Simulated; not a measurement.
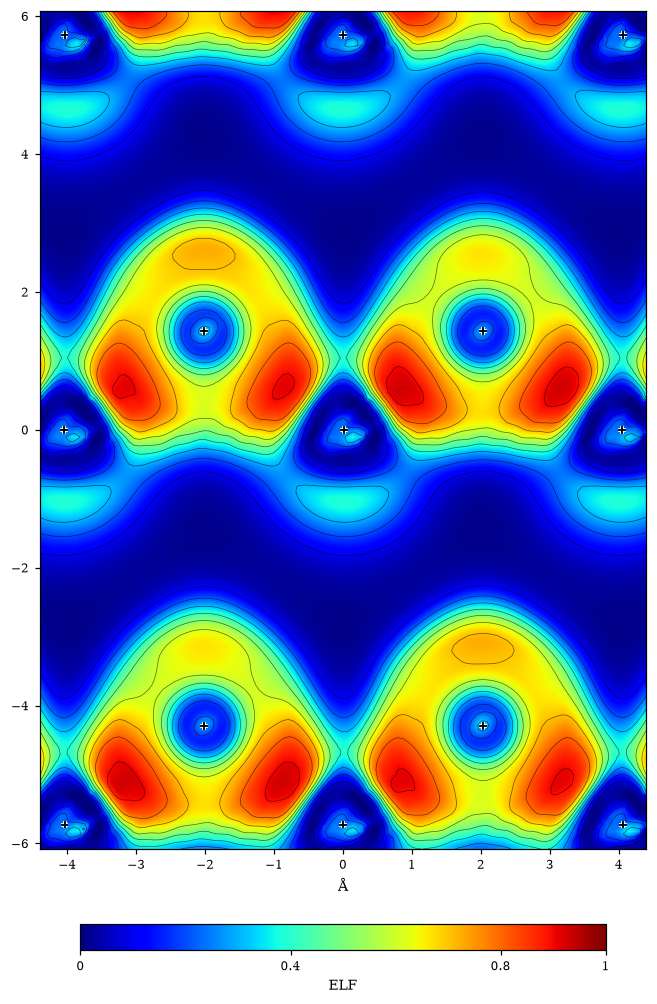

The electron localisation function on a plane through atoms (crosses mark nuclei in the plane).

All numbers below come from DFT PBE, scalar-relativistic, plane waves, PAW.

Candidates:
A. CaO, a = 4.78 Å, b = 4.78 Å, c = 4.78 Å, α = 90.00°, β = 90.00°, γ = 90.00°. Space group Fm-3m; changed on purpose from its base cell (volume × 0.97); computed pressure about 3 GPa in this cell.
B. Al7As8 (cell with a defect), a = 8.10 Å, b = 8.10 Å, c = 8.10 Å, α = 60.00°, β = 60.00°, γ = 60.00°. Spin-polarised.
C. Sb2Au, a = 4.87 Å, b = 4.87 Å, c = 4.87 Å, α = 60.00°, β = 60.00°, γ = 60.00°. Space group P1; changed on purpose from its base cell (all atoms moved at random, sigma 0.05 A a component); not relaxed (largest force 0.4 eV/Å); computed without spin polarisation.

> Which system is this?

Candidate B: Al7As8 on the (101̄) plane of the calculation cell, which holds Al and As. Al–As (2.48 Å): the ELF peaks at about 0.95 between the atoms.

Wall time of the runs: PBE relaxation (15 atoms), 6.3 s on 4 threads; PBE single point (2 runs, 2 to 3 atoms), 1.6 to 19 s each on one thread. They ran on various AMD EPYC and Arm Neoverse processors. Each time covers all that its run computed. The hosts were shared, so the times are rough. The program was a development build.
